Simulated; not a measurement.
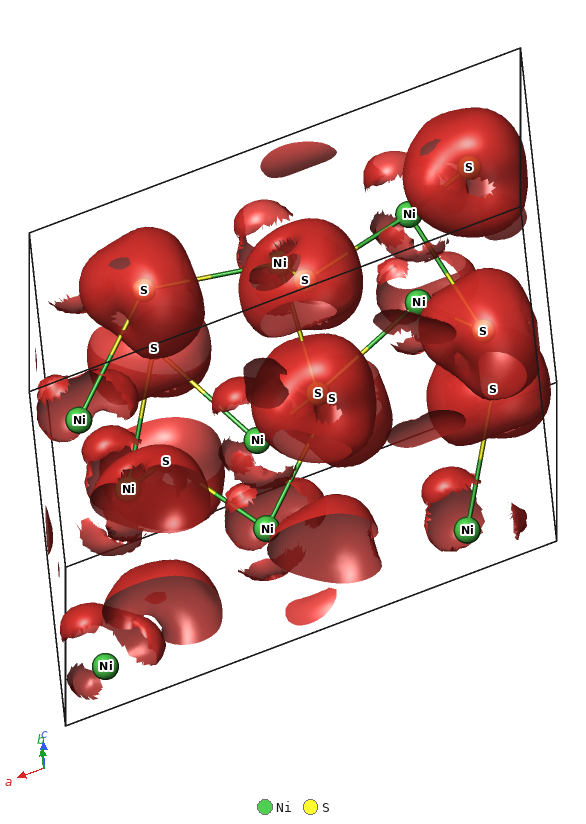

*NiS. Where the extra electron sits when 0.5 electron is added to the 6-atom cell of the calculation (uniform compensating background, atoms fixed); the change of density for each carrier, counted positive where the carrier is: red surfaces at +0.015, none at −0.015 1/Å³, in the conventional cell seen at an oblique angle (the regions close to the nuclei are left out). Cores are masked to 0.8 Å (Ni) and 0.7 Å (S).*

Space group R3m; spin-polarised.

The calculation used DFT PBE, scalar-relativistic, plane waves, PAW.

Core electrons are frozen (PAW), so the fields are smoothed inside the atomic spheres.

Describe the change of density.

Summed over atomic cells sized by the Bader volumes, the added electron divides as S about 60 % and Ni about 40 %; these cells fill 40 % (Ni) and 60 % (S) of the volume, so no element is strongly preferred. Over the whole cell, outside the cores, it is densest at the edge of the masked core of S. The counter-flow of charge adds up to under 0.1 e for each carrier. These are shares of the net change, screening included; the states that take the carrier can be more concentrated. This is very heavy doping, far beyond the dilute limit.

Of two timed runs behind this (inputs of 6 atoms), the shorter took 1.9 min of wall time and the longer 2.5 min, on 2 threads of Arm Neoverse N1. Launch command: `dft run input.yaml --threads 2 --pin off --max-ram 4096MiB --backend cpu --events-out ev --progress --plain --runs-dir out`. The hosts were shared with other jobs. The program was a development build.
